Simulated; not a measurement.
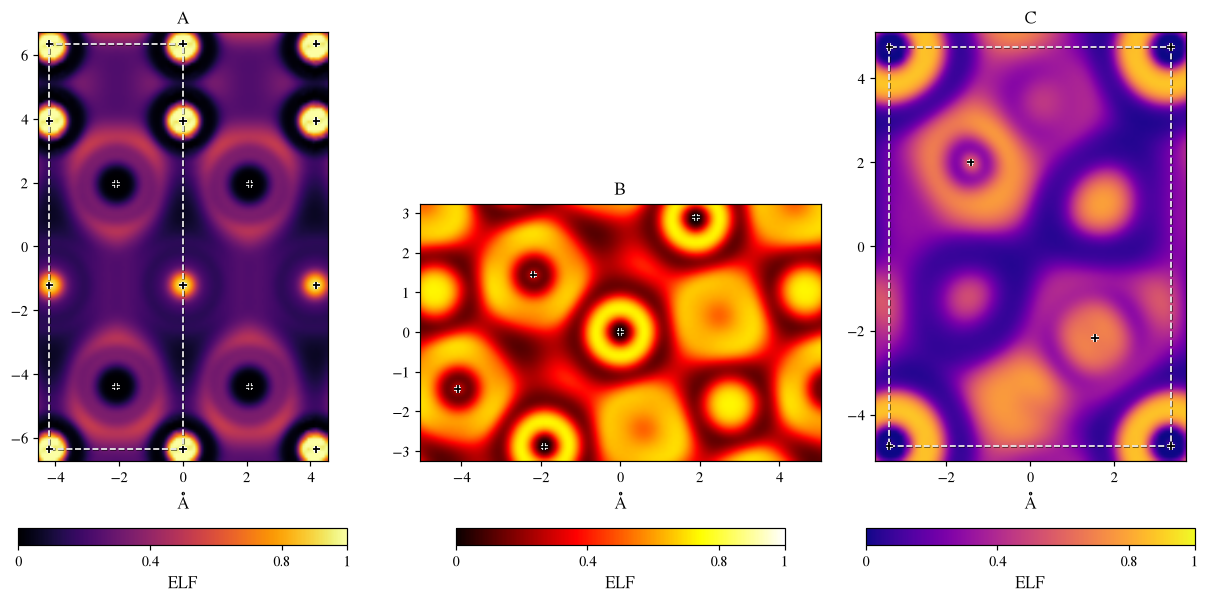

The electron localisation function of 3 systems, each on a plane through atoms (crosses mark nuclei in the plane).

These are results of DFT PBE, scalar-relativistic, plane waves, PAW, not measurements.

System 1: BaSiPt, the (011) plane of the conventional cell. Space group P2₁3; a structure from a database of computed crystals, not necessarily the ambient phase; started from the database_198 prototype, which need not be the ambient phase.

System 2: TaAs, the (111) plane of the calculation cell. Space group I4₁md; a structure from a database of computed crystals, not necessarily the ambient phase.

```cif
data_structure
_symmetry_space_group_name_H-M 'P 1'
_symmetry_Int_Tables_number 1
_cell_length_a 4.8973
_cell_length_b 4.8973
_cell_length_c 6.3577
_cell_angle_alpha 90.000
_cell_angle_beta 112.653
_cell_angle_gamma 90.000
_cell_volume 140.72
loop_
_atom_site_label
_atom_site_type_symbol
_atom_site_fract_x
_atom_site_fract_y
_atom_site_fract_z
_atom_site_occupancy
Ta1 Ta 0.24983 0.25000 0.99965 1
Ta2 Ta 0.74983 0.75000 0.99965 1
Ta3 Ta 0.74983 0.50000 0.49965 1
Ta4 Ta 0.24983 0.00000 0.49965 1
As1 As 0.66757 0.25000 0.83515 1
As2 As 0.16757 0.75000 0.83515 1
As3 As 0.66757 0.00000 0.33515 1
As4 As 0.16757 0.50000 0.33515 1
```

System 3: Li$_{2}$CuSn$_{2}$, the (010) plane of the conventional cell. Space group I4/mmm; started from the ThCr2Si2_139 prototype, which need not be the ambient phase; computed without spin polarisation.

```
Li Cu Sn
1.0
     4.18672    0.00000    0.00000
     0.00000    4.18672    0.00000
     0.00000    0.00000   12.71927
Li Cu Sn
4 2 4
Direct
  0.00000 0.00000 0.59547
  0.50000 0.50000 0.09547
  0.00000 0.00000 0.40453
  0.50000 0.50000 0.90453
  0.00000 0.00000 0.00000
  0.50000 0.50000 0.50000
  0.50000 0.00000 0.25000
  0.00000 0.50000 0.75000
  0.00000 0.50000 0.25000
  0.50000 0.00000 0.75000
```

**Match each panel to its system.**

Panel A is system 3, Li$_{2}$CuSn$_{2}$: the plane holds Li, Cu and Sn. Li–Li (2.43 Å): the ELF is about 0.10 at the midpoint; no localised pair shows between them. Panel B is system 2, TaAs: the plane holds Ta and As. Ta–As (2.62 Å): the ELF is about 0.40 at the midpoint. Panel C is system 1, BaSiPt: the plane holds Ba, Si and Pt. Ba–Pt (3.14 Å): the ELF is about 0.15 at the midpoint: no localised pair shows between them.

Wall-clock times: PBE single point (8 atoms), 46 s on 2 threads of Intel Xeon 6975P-C (Granite Rapids); PBE cell relaxation (2 runs, 5 to 12 atoms), 74 to 81 s each on one thread of AMD EPYC 9R45 (Zen 5). Launch command of the longest: `dft run input.yaml --threads 1 --pin off --max-ram 2560MiB --backend cpu --events-out ev --progress --plain --runs-dir out`. Each time covers all that its run computed. The hosts were shared with other jobs. The program was a development build.
